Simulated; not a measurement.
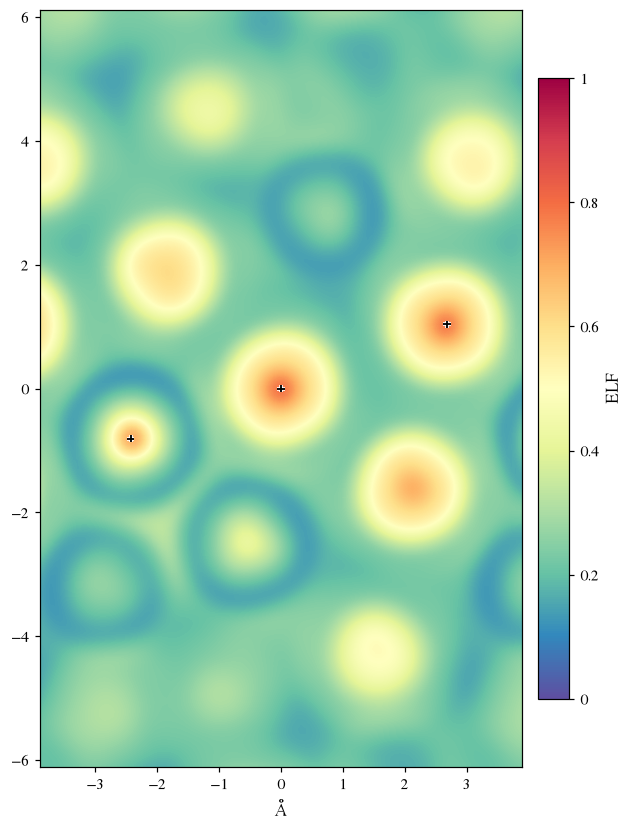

The electron localisation function on a plane through atoms (crosses mark nuclei in the plane).

The calculation used an electronic-structure code, DFT PBEsol, scalar-relativistic, plane waves, PAW.

Candidates:
A. InP, a = 4.15 Å, b = 4.15 Å, c = 6.81 Å, α = 90.00°, β = 90.00°, γ = 120.00°. Space group P6₃mc; a cell that goes back to a database of computed crystals (as listed there, or changed since), not necessarily the ambient phase.
B. NiAu, a = 7.08 Å, b = 7.10 Å, c = 7.14 Å, α = 107.16°, β = 108.42°, γ = 112.59°. Space group P1; a generated structure, not necessarily the stable one; spin-polarised.

Which candidate gave the map?

Candidate B: NiAu on the (101) plane of the conventional cell, which holds Ni and Au.

Of two timed runs behind this (inputs of 4 to 20 atoms), the shorter took 73 s of wall time and the longer 11 min, on 1 to 4 threads of AMD EPYC 7R43 (Zen 3) or AMD EPYC 9R45 (Zen 5). The hosts were shared, and the program was a development build.
